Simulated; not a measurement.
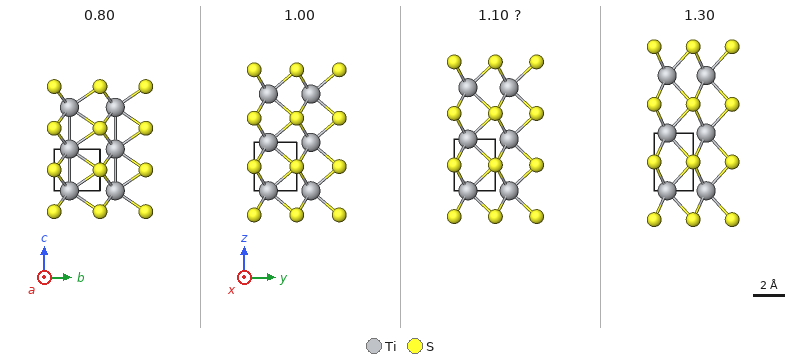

Solid TiS (P-6m2): the ratio of the cell's length along z to its lengths across, counted as 1 for the reference, is changed at fixed volume (a c/a path), with the atoms kept at their fractional coordinates. x, y and z are the Cartesian axes of the input. A ball-and-stick model of the cell of the calculation, repeated 3 × 2 × 2 with one cell outlined, seen along the a axis.

Theory: DFT PBE, scalar-relativistic, plane waves, PAW. Set-up: plane-wave cutoff 420 eV; k-point mesh 18 × 18 × 16; occupations gaussian; smearing width 0.15 eV; no spin polarisation. Energies (free energies at the smearing named) are counted from the cell as listed in its source, which wasn't relaxed.

| axial ratio over its reference value | E − E(ref) (meV/atom) |
| --- | --- |
| 0.80 | 354 |
| 0.85 | 181 |
| 0.92 | 46 |
| 0.96 | 11 |
| 1.00 | 0 |
| 1.05 | 14 |
| 1.10 | ? |
| 1.20 | 205 |
| 1.30 | 427 |

**Estimate the missing energy from the other rows, and compare with the calculation.**

A straight line between the two neighbours gives 78 meV/atom. A cubic through the four nearest rows (1.00, 1.05, 1.20, 1.30) gives, with Lagrange weights, (−0.3333)(0) + (1.0667)(14) + (0.3333)(205) + (−0.0667)(427) = 55 meV/atom. The calculation gives 55 meV/atom, so the cubic is right to the digits shown and the straight line 23 meV/atom too high, as the curve bends upwards here.

The whole profile:

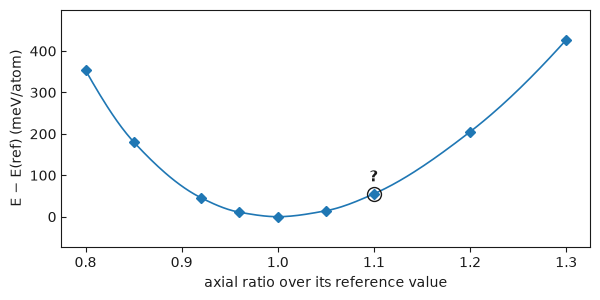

Run times: 9 of the runs behind this (PBE single point; inputs of 2 atoms) needed 4.6 to 6.6 s of wall time each (median 4.8 s), on one thread (processor not recorded). The program was a development build.
